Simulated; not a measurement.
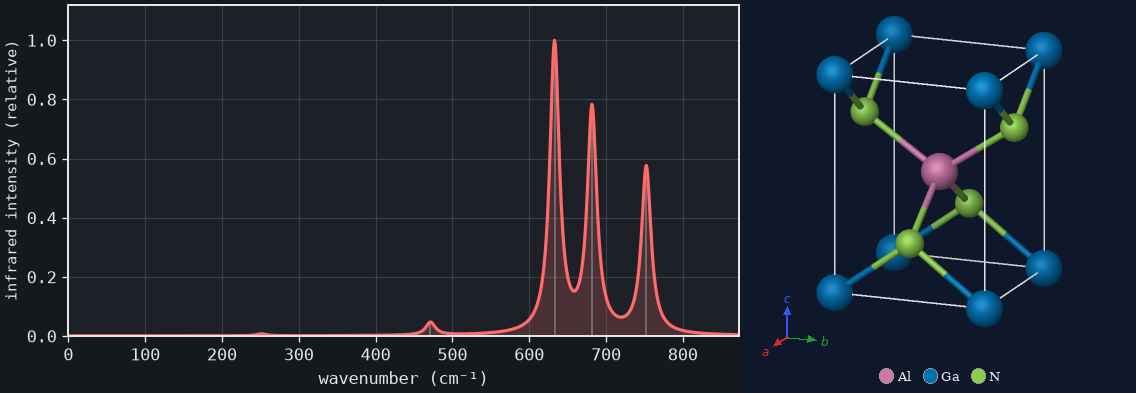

The plot gives the computed infrared spectrum of the zone-centre phonons for AlGaN₂, space group P-4m2 (No. 115). Lines are broadened by Lorentzians of 15 cm⁻¹ full width; the spectrum is scaled to its strongest line. These are zero-field (TO) frequencies; inactive modes don't show. The conventional cell is drawn beside the plot.

The given structure:
```xyz
4
Lattice="3.0687 0.0000 0.0000 0.0000 3.0687 0.0000 0.0000 0.0000 4.3121" Properties=species:S:1:pos:R:3 pbc="T T T"
Al    1.5344    1.5344    2.1561
Ga    0.0000    0.0000    0.0000
N     1.5344    0.0000    3.1829
N     0.0000    1.5344    1.1292
```

Method: infrared-active and silent optical phonons at the zone centre of an insulator with atoms at rest in the given cell, intensity summed over the level, zero macroscopic field, imaginary frequencies are negative; PAW. Level: PBE, no spin polarisation.

- wave cutoff: 420 eV
- k mesh: 8×8×6
- occupations: fixed
- pressure: 22 GPa

This calculation gives: strongest infrared line 633.0 cm⁻¹ and highest clear line 752.4 cm⁻¹.

Now the cell is expanded by 7.5 % in volume, to 10.91 Å³/atom, with shape and atoms relaxed (pressure 5 GPa against 22). How do these quantities change?

The strongest infrared line falls from 633.0 to 572.1 cm⁻¹ (−10 %) and the highest clear line falls from 752.4 to 673.0 cm⁻¹ (−11 %). The shift of the strongest infrared line amounts to a Grüneisen parameter of 1.40.

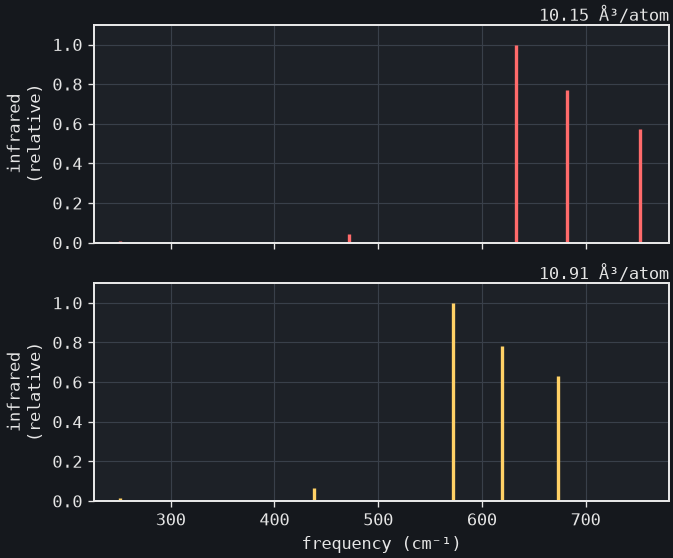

The two results together.

For both, limits of the calculation: response not fully shown to be converged on the k mesh.

Cost: of two timed runs behind this (PBE phonon), the shorter took 1.7 min of wall time and the longer 2 min, on one thread of Intel Xeon Platinum 8375C (Ice Lake). Launch command: `dft run input.yaml --threads 1 --pin off --max-ram 3072MiB --backend cpu --events-out ev --progress --plain --runs-dir out`. The hosts were shared with other jobs. The program was a development build.
